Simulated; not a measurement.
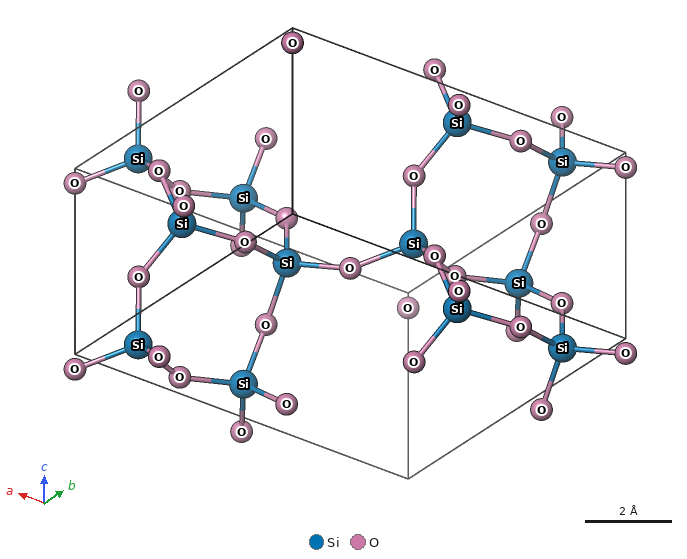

The image is a ball-and-stick drawing of a crystal, viewed from a general direction. The parallelepiped is the conventional unit cell. Some atoms of the next cells are drawn as well.

SiO2, space group Ima2 (No. 46), a = 9.77 Å, b = 8.38 Å, c = 4.98 Å, α = 90.00°, β = 90.00°, γ = 90.00°.

Calculation details: unnamed code, DFT LDA, scalar-relativistic, plane waves, PAW; a plane-wave cutoff of 420 eV, k-points about 0.24 Å⁻¹ apart, Gaussian smearing of 0.02 eV, no spin polarisation.

Q: Predict the gap.

A: An insulator at this level, with a gap of 5.72 eV.

Q: Under what pressure is the structure?

A: The computed pressure is 1.0 GPa (compressed: it would expand).

It goes back to a structure listed in the Materials Project. Earlier steps of the study may have refined or changed the cell and positions. It was run through an electronic-structure code as a DFT input.

The run behind this (12 atoms in its input, 3 SCF iterations) took 95 s on 2 threads of Arm Neoverse V1, with a peak memory of 0.57 GiB. The host was shared with other jobs. The program was a development build.
